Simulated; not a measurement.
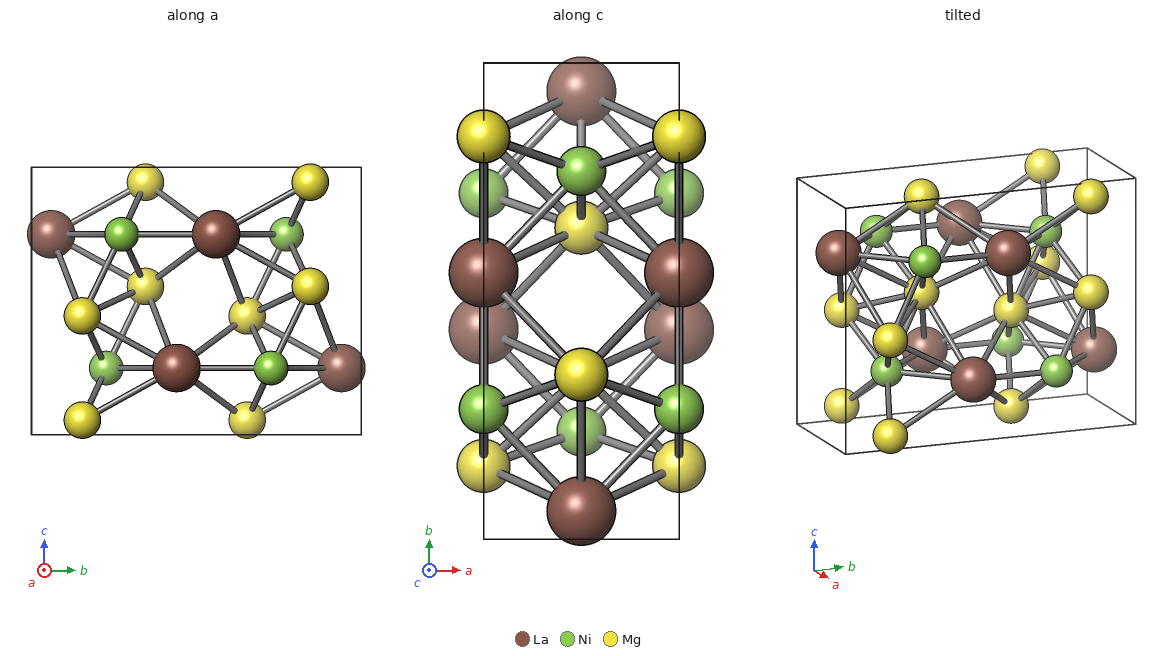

The crystal in a ball-and-stick representation, seen along the a axis, along the c axis and slightly off an axis. Thin lines show the conventional unit cell, with boundary atoms drawn in all their periodic places.

Size of the cell: a = 4.227 Å, b = 10.303 Å, c = 8.360 Å, α = 90.00°, β = 90.00°, γ = 90.00°.

Which compound is drawn?

LaMg$_{2}$Ni. The cell holds 4 La, 8 Mg, 4 Ni, counting shared atoms by their share.

What lattice type does the structure have?

Base-centred orthorhombic.

State the space group and its number.

Cmcm (No. 63), with La on 4c, Ni on 4c and Mg on 8f.

Its origin is a structure as deposited in the Crystallography Open Database. Earlier steps of the study, as a rule a relaxation of our own, may have changed the cell and positions, so they can lie some per cent off the listed ones. It went into a calculation with the program.

The run behind this (8 atoms in its input) took 81 s of wall time on 2 threads of Arm Neoverse N1, with a peak memory of 0.76 GiB. The host was shared with other jobs. The program was a development build.
